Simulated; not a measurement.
## Geometry relaxation of C12Cl (part 1 of 3)

- system: C12Cl (slab, 13 atoms in the cell)
- method: DFT PBE, scalar-relativistic, plane waves, PAW, PAW set soft_1, no spin polarisation

The structure derives from a Materials Project entry. The input holds or restrains some coordinates.

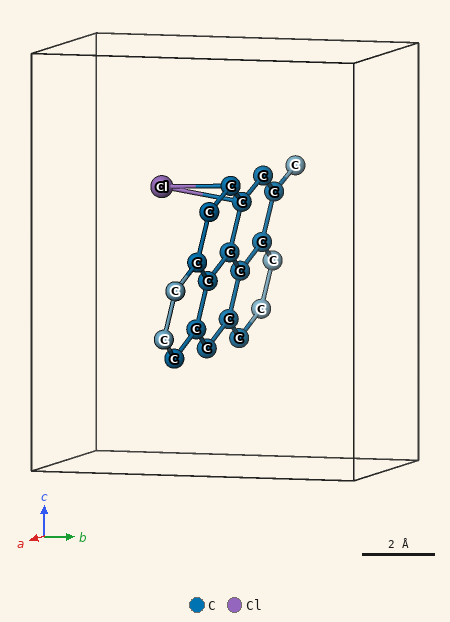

Figure 1. The input geometry (ball-and-stick view of the cell of the calculation, with the vacuum cut short, seen slightly off an axis; neighbours outside the cell are drawn fainter). An atom can appear more than once, as a periodic image.

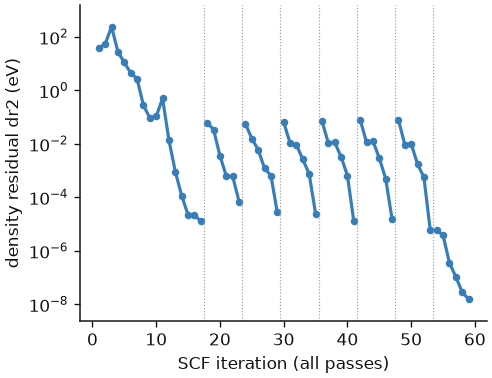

Figure 2. Convergence of the self-consistent field: density residual dr2 against the SCF iteration. The dotted lines part the SCF passes of the relaxation: geometry steps, rejected trials and re-solves on a re-selected basis. The 8 passes take 6 to 17 iterations each, 59 in all.

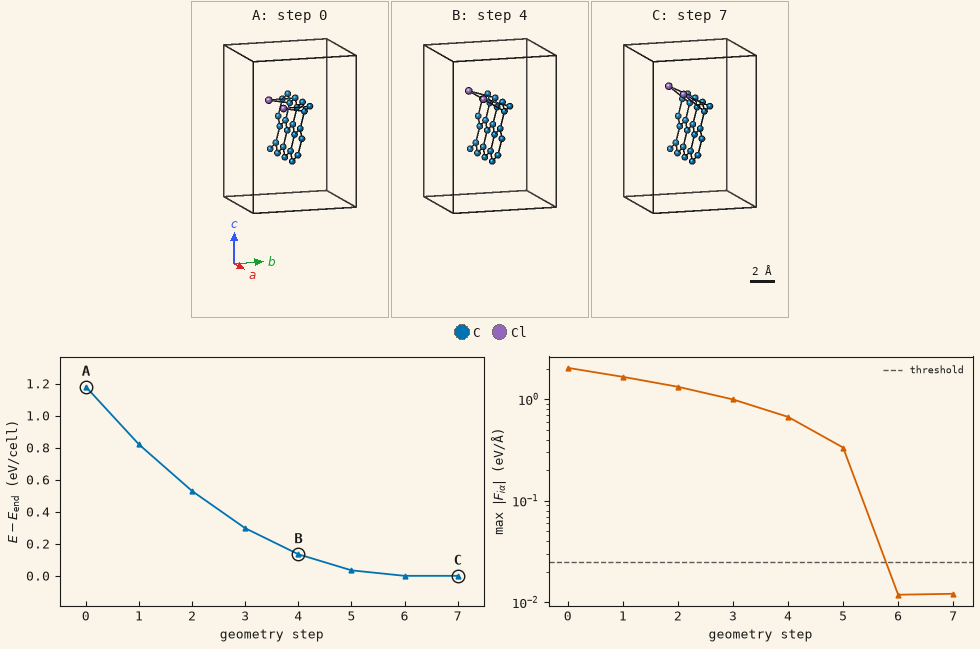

Figure 3. Frames of the restrained relaxation (ball-and-stick view of the 2 repeat of the cell, with the vacuum cut short, seen slightly off an axis) above the curves, on which the letters mark them (the first geometry is step 0 here and step 1 in the log).

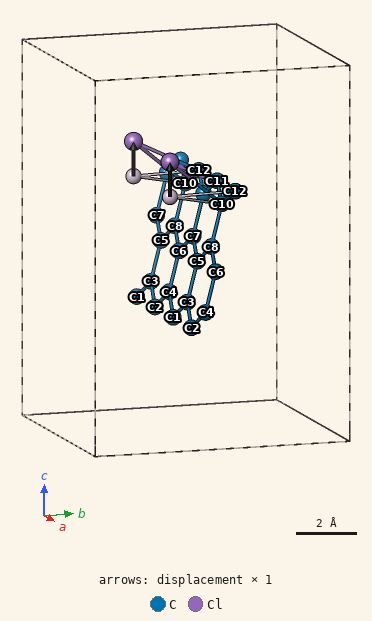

Figure 4. Start (faint) and end (solid) with the displacements as black arrows, at true length (ball-and-stick view of the 2 repeat of the cell, with the vacuum cut short, seen slightly off an axis). Cl13 moves most: 1.19 Å. C stays in place. The cell doesn't change. Among the contacts that change: C10–Cl13 2.285 → 2.770 Å, C12–Cl13 2.224 → 2.443 Å. Among the angles that change: C8–C10–Cl13 88.2° → 112.9°, C11–C10–Cl13 112.1° → 97.1°, C10–C12–Cl13 74.6° → 88.3°. Over 7 geometry steps the energy falls by 1.180 eV per cell of the calculation. The largest force component left free by the constraints goes from 2 to 0.012 eV/Å. (Atoms are counted from 1 in the order of the input.)

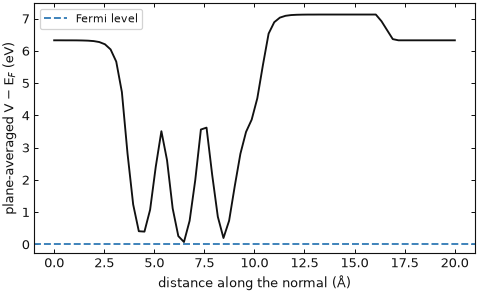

Figure 5. Plane average of the electrostatic potential energy of an electron across the cell, from the Fermi level. The vacuum level lies 7.13 eV above the Fermi level on the upper side and 6.33 eV on the lower.

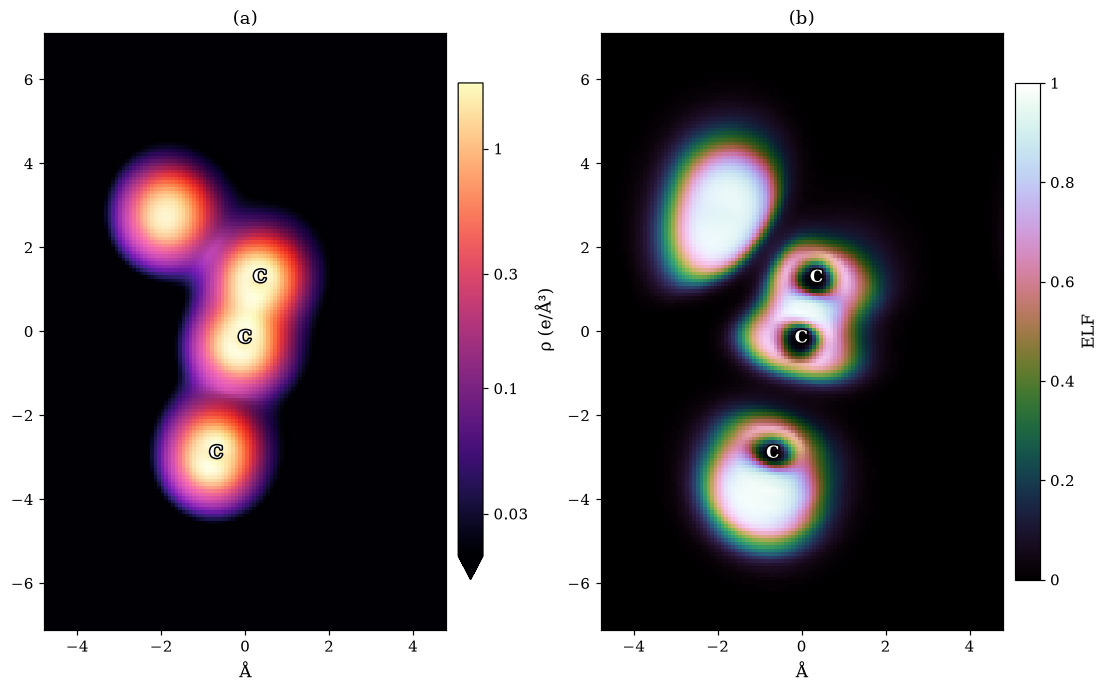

Figure 6. (a) valence pseudo-density; (b) electron localisation function on the (100) plane of the calculation cell, a cut from vacuum to vacuum. The section cuts through C sites. The density dies away to nearly zero in the vacuum. In a PAW calculation such maps are meaningful between the atoms, not at the nuclei.

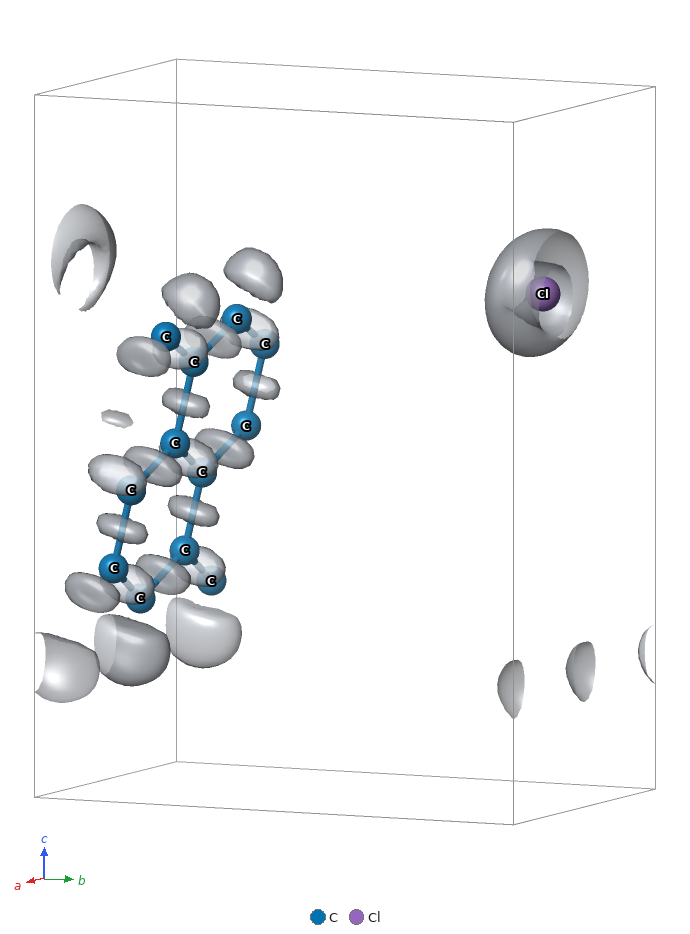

Figure 7. Isosurface of the electron localisation function at 0.85 (grey), seen at an oblique angle. Core shells and regions of very low density are left out. Sticks mark near contacts.

These pictures come from the run below.

### Input file
```yaml
crystal:
  lattice:
    - [4.9326910638, 0.0, 0.0]
    - [-1.2331727659, 8.7858796652, 0.0]
    - [0.0, 0.0, 20.2907143276]
  atoms:
    - { symbol: C, position: [0.0197005045, 0.0788020181, 0.1971345087] }
    - { symbol: C, position: [0.5197005045, 0.0788020181, 0.1971345087] }
    - { symbol: C, position: [0.2746256306, 0.0985025226, 0.2311704171] }
    - { symbol: C, position: [0.7746256306, 0.0985025226, 0.2311704171] }
    - { symbol: C, position: [0.2844758829, 0.1379035317, 0.2992422339] }
    - { symbol: C, position: [0.7844758829, 0.1379035317, 0.2992422339] }
    - { symbol: C, position: [0.0392966974, 0.1571967136, 0.3324023517] }
    - { symbol: C, position: [0.5392966974, 0.1571967136, 0.3324023517] }
    - { symbol: C, position: [0.0496769426, 0.1987212268, 0.4035397394] }
    - { symbol: C, position: [0.5496769426, 0.1987212268, 0.4035397394] }
    - { symbol: C, position: [0.3040736089, 0.2163107297, 0.4332382875] }
    - { symbol: C, position: [0.8040736089, 0.2163107297, 0.4332382875] }
    - { symbol: Cl, position: [0.6790736089, 0.9663107297, 0.4253529072] }
basis:
  ecutwfc: 420
kpoints:
  mp_grid: { grid: [6, 3, 1] }
hamiltonian:
  xc: pbe
  pseudopotentials: { kind: paw, paw: { folder: soft_1 } }
scf:
  occupations: { method: gaussian, width: 0.1 }
output:
  forces: true
  eigenvalues: true
  write_density: true
  write_potential: true
  elf: true
  volumetric_format: npy
relax:
  adjacent_minimum: "off"
  f_tol: 0.025
  max_steps: 16
  constraints:
    - { sites: [0, 1, 2, 3, 4, 5, 6, 7, 8, 9, 10, 11] }
    - { sites: [12], fix: xy }
efield:
  axis: 3
  dipole_correction: true
  ramp_width: 0.04
```

Run as:
```bash
dft run input.yaml --threads 4 --pin off --max-ram 12288MiB --backend cpu --events-out ev --progress --plain --runs-dir out
```

### What the program printed
```
Engine: dft, aarch64-unknown-linux-gnu
Pseudopotentials: kind: paw
Pseudopotential: C, paw, valence charge 4, recommended cutoff 420 eV (normal), [file]
Pseudopotential: Cl, paw, valence charge 7, recommended cutoff 420 eV (normal), [file]
Functional definition: PBE
  parameter kappa = 0.804
  parameter beta = 0.06672455060314922
  exchange = pbe_x(kappa = kappa, mu = beta*pi^2/3)
  correlation = pbe_c(beta = beta)
Crystal: 13 atoms, lattice volume = 879.360 Å³
Basis set: ecut = 420 eV, 17169 PW (Γ), exchange–correlation on 72×120×288 points (8 copies of the dense FFT grid, shifted against one another)
Bands: 41, of which v1, the nominal top of the filled ones, is band 28 counted from 1 (27 counted from 0)
Symmetry: 1 space group operations
Space group: P1 (ITA 1), of the structure as read, at distance tolerance 9.6e-5 Å
k-points: 10 of 18 (time reversal used)
Non-local potential: C, projectors of the file, l = 0: 2, l = 1: 2, l = 2: 1
Non-local potential: Cl, projectors of the file, l = 0: 2, l = 1: 2, l = 2: 1
PAW form: soft (Blöchl's): semilocal exchange-correlation on the pseudo side does not see the compensation charge
PAW one-centre angular grid: C, 110 points (default); XC on 64 Gauss nodes
PAW one-centre angular grid: Cl, 110 points (default); XC on 64 Gauss nodes
Initial density: superposition of atomic densities (neutral atoms: chi_scale 0, normalization atom)
Initial wavefunctions: pseudopotential atomic-orbital guess
Functional: x = pbe(κ = 0.804, μ = 0.2195149727645171), c = pbe(β = 0.06672455060314922)
SCF iter   1: F=—  HF=-4083.342705 eV  |F-HF|=—  |Δ(HF+E_count)|=         —  Δρ=5.09e-2  dr2=3.81e1  ethr=3.10e-3  p=0.000 e·Å  D=3.61e-8 V/Å  ΔV_dip=-0.00 eV  dr2_dipole=2.27e0  V_vac-E_F(+/−)=8.41/8.41 eV  ⟨swp⟩=9.4  Hψ=2379  notcnv=0  defer=28
efield: sawtooth ramp at fractional position 0.7952 (placed from the atoms, in the widest stretch of the axis that holds none; the zero of the levels goes with the place), width 0.0400; the density the first Hamiltonian is built on has a dipole p = 0.000 e·Å; the dipole correction subtracts the counter field D = 3.61e-8 V/Å, which shifts the + side's vacuum level by -0.00 eV against the − side's; the planar-averaged density in the ramp window peaks in size at 3.4e-7 e/Å³
preconditioner: auto → LDOS  [insulator: Δε(μ)=0.192 eV  Ē_g=13.183 eV  σ=0.100 eV  W_gap=0.83  n_scr=84 (ndim 8)  ℏωp=9.1 eV  f_vac=0.755  D(μ)=3.48/eV (n_scr^D=10)  ε∞_Penn≈1.5  β→1.0]
SCF iter   2: F=—  HF=-4079.482833 eV  |F-HF|=—  |Δ(HF+E_count)|=    3.86e0  Δρ=3.98e-2  dr2=5.45e1  ethr=3.10e-3  p=0.023 e·Å  D=4.68e-3 V/Å  ΔV_dip=-0.09 eV  dr2_dipole=1.21e1  V_vac-E_F(+/−)=6.07/6.17 eV  ⟨swp⟩=4.4  Hψ=1105  notcnv=0  defer=62
preconditioner: auto → Resta (q_TF=auto, 1.719 Å⁻¹)  ε∞=1.6  [insulator: Δε(μ)=0.360 eV  Ē_g=12.328 eV  σ=0.100 eV  W_gap=0.99  n_scr=84 (ndim 8)  ℏωp=9.3 eV  f_vac=0.777  D(μ)=0.20/eV (n_scr^D=0)  ε∞_Penn≈1.6  vacuum switching on, ρ_ref=1.1e-2 e/Å³  β→0.5]
SCF iter   3: F=—  HF=-4108.162763 eV  |F-HF|=—  |Δ(HF+E_count)|=    2.87e1  Δρ=6.37e-2  dr2=2.40e2  ethr=3.10e-3  p=-1.961 e·Å  D=-4.03e-1 V/Å  ΔV_dip=8.19 eV  dr2_dipole=5.59e1  V_vac-E_F(+/−)=9.07/0.89 eV  ⟨swp⟩=14.8  Hψ=2346  notcnv=0  defer=61  recentre
SCF iter   4: F=—  HF=-4078.173911 eV  |F-HF|=—  |Δ(HF+E_count)|=    3.00e1  Δρ=2.56e-2  dr2=2.72e1  ethr=3.10e-3  p=-0.353 e·Å  D=-7.26e-2 V/Å  ΔV_dip=1.47 eV  dr2_dipole=6.69e0  V_vac-E_F(+/−)=6.92/5.45 eV  ⟨swp⟩=5.4  Hψ=1335  notcnv=0  defer=84
SCF iter   5: F=—  HF=-4076.963461 eV  |F-HF|=—  |Δ(HF+E_count)|=    1.21e0  Δρ=1.98e-2  dr2=1.10e1  ethr=3.10e-3  p=0.057 e·Å  D=1.16e-2 V/Å  ΔV_dip=-0.24 eV  dr2_dipole=2.40e0  V_vac-E_F(+/−)=6.29/6.52 eV  ⟨swp⟩=3.7  Hψ=765  notcnv=0  defer=71
SCF iter   6: F=—  HF=-4076.675384 eV  |F-HF|=—  |Δ(HF+E_count)|=   2.88e-1  Δρ=1.20e-2  dr2=4.50e0  ethr=3.10e-3  p=0.019 e·Å  D=3.83e-3 V/Å  ΔV_dip=-0.08 eV  dr2_dipole=1.02e0  V_vac-E_F(+/−)=6.39/6.46 eV  ⟨swp⟩=2.7  Hψ=501  notcnv=0  defer=62
SCF iter   7: F=—  HF=-4076.673275 eV  |F-HF|=—  |Δ(HF+E_count)|=   2.11e-3  Δρ=1.36e-2  dr2=2.71e0  ethr=3.10e-3  p=-0.036 e·Å  D=-7.37e-3 V/Å  ΔV_dip=0.15 eV  dr2_dipole=6.48e-3  V_vac-E_F(+/−)=6.49/6.34 eV  ⟨swp⟩=1.7  Hψ=425  notcnv=0  defer=62
SCF iter   8: F=—  HF=-4076.552619 eV  |F-HF|=—  |Δ(HF+E_count)|=   1.21e-1  Δρ=3.39e-3  dr2=2.72e-1  ethr=3.10e-3  p=-0.043 e·Å  D=-8.88e-3 V/Å  ΔV_dip=0.18 eV  dr2_dipole=4.22e-2  V_vac-E_F(+/−)=6.50/6.32 eV  ⟨swp⟩=1.2  Hψ=347  notcnv=0  defer=62
SCF iter   9: F=—  HF=-4076.548281 eV  |F-HF|=—  |Δ(HF+E_count)|=   4.34e-3  Δρ=2.29e-3  dr2=9.44e-2  ethr=4.94e-4  p=-0.028 e·Å  D=-5.67e-3 V/Å  ΔV_dip=0.12 eV  dr2_dipole=9.87e-3  V_vac-E_F(+/−)=6.46/6.34 eV  ⟨swp⟩=1.0  Hψ=406  notcnv=0  defer=65
SCF iter  10: F=—  HF=-4076.546138 eV  |F-HF|=—  |Δ(HF+E_count)|=   2.14e-3  Δρ=1.67e-3  dr2=1.05e-1  ethr=1.72e-4  p=-0.024 e·Å  D=-4.94e-3 V/Å  ΔV_dip=0.10 eV  dr2_dipole=2.55e-2  V_vac-E_F(+/−)=6.44/6.34 eV  ⟨swp⟩=1.0  Hψ=345  notcnv=0  defer=65
SCF iter  11: F=—  HF=-4076.552286 eV  |F-HF|=—  |Δ(HF+E_count)|=   6.15e-3  Δρ=3.34e-3  dr2=5.04e-1  ethr=1.72e-4  p=-0.044 e·Å  D=-9.08e-3 V/Å  ΔV_dip=0.18 eV  dr2_dipole=1.29e-1  V_vac-E_F(+/−)=6.49/6.31 eV  ⟨swp⟩=1.2  Hψ=347  notcnv=0  defer=65  recentre
SCF iter  12: F=—  HF=-4076.544597 eV  |F-HF|=—  |Δ(HF+E_count)|=   7.69e-3  Δρ=5.91e-4  dr2=1.35e-2  ethr=1.72e-4  p=-0.031 e·Å  D=-6.31e-3 V/Å  ΔV_dip=0.13 eV  dr2_dipole=3.41e-3  V_vac-E_F(+/−)=6.45/6.32 eV  ⟨swp⟩=1.0  Hψ=359  notcnv=0  defer=65
SCF iter  13: F=—  HF=-4076.544466 eV  |F-HF|=—  |Δ(HF+E_count)|=   1.31e-4  Δρ=2.14e-4  dr2=9.17e-4  ethr=2.46e-5  p=-0.028 e·Å  D=-5.86e-3 V/Å  ΔV_dip=0.12 eV  dr2_dipole=1.30e-4  V_vac-E_F(+/−)=6.45/6.33 eV  ⟨swp⟩=1.0  Hψ=375  notcnv=0  defer=65
SCF iter  14: F=—  HF=-4076.544454 eV  |F-HF|=—  |Δ(HF+E_count)|=   1.20e-5  Δρ=7.19e-5  dr2=1.14e-4  ethr=1.67e-6  p=-0.029 e·Å  D=-5.87e-3 V/Å  ΔV_dip=0.12 eV  dr2_dipole=2.25e-5  V_vac-E_F(+/−)=6.44/6.32 eV  ⟨swp⟩=1.2  Hψ=347  notcnv=0  defer=65
SCF iter  15: F=—  HF=-4076.544452 eV  |F-HF|=—  |Δ(HF+E_count)|=   1.22e-6  Δρ=3.15e-5  dr2=2.19e-5  ethr=2.07e-7  p=-0.029 e·Å  D=-5.87e-3 V/Å  ΔV_dip=0.12 eV  dr2_dipole=3.44e-6  V_vac-E_F(+/−)=6.44/6.32 eV  ⟨swp⟩=1.3  Hψ=362  notcnv=0  defer=65
SCF iter  16: F=—  HF=-4076.544453 eV  |F-HF|=—  |Δ(HF+E_count)|=   4.23e-7  Δρ=3.85e-5  dr2=2.18e-5  ethr=2.84e-8  p=-0.029 e·Å  D=-5.88e-3 V/Å  ΔV_dip=0.12 eV  dr2_dipole=6.54e-7  V_vac-E_F(+/−)=6.44/6.32 eV  ⟨swp⟩=34.3  Hψ=5267  notcnv=0
SCF iter  17: F=-4076.544443 eV  HF=-4076.544452 eV  |F-HF|=9.14e-6  |Δ(HF+E_count)|=   3.55e-7  Δρ=3.12e-5  dr2=1.26e-5  ethr=2.84e-8  p=-0.029 e·Å  D=-5.88e-3 V/Å  ΔV_dip=0.12 eV  dr2_dipole=4.67e-8  V_vac-E_F(+/−)=6.44/6.32 eV  ⟨swp⟩=12.8  Hψ=3196  notcnv=0
SCF 1 converged in 17 iterations: F = -4076.544443 eV  dr2 = 1.26e-5
  greatest PAW one-centre occupation: 0.917 electrons in one spin orbital (limit 2), on the Cl atom at site 12 (counted from 0), in its partial waves of l = 0
relax step   1: F+E_penalty+E_count = -4076.54444329 eV  Δ(F+E_penalty+E_count) = +0.000e0 eV  max|allowed force component| = 2.038e0 eV/Å  Δτ_max = 0.0000 Å  (17 SCF iters, dr2 threshold 1.56e-5 eV, accepted)
Initial density: handed on by an earlier stage of this run
Initial wavefunctions: those handed on with the density
iter 1 solved again at ethr=1.00e-4 eV; its pass at ethr=3.10e-3 eV (dr2=5.51e-2 eV) is discarded
```

Timing: a run of the PBE relaxation behind this (13 atoms in its input) took 56 s on 4 threads of Intel Xeon Platinum 8488C (Sapphire Rapids), with a peak memory of 1.4 GiB. The host was shared, and the program was a development build.
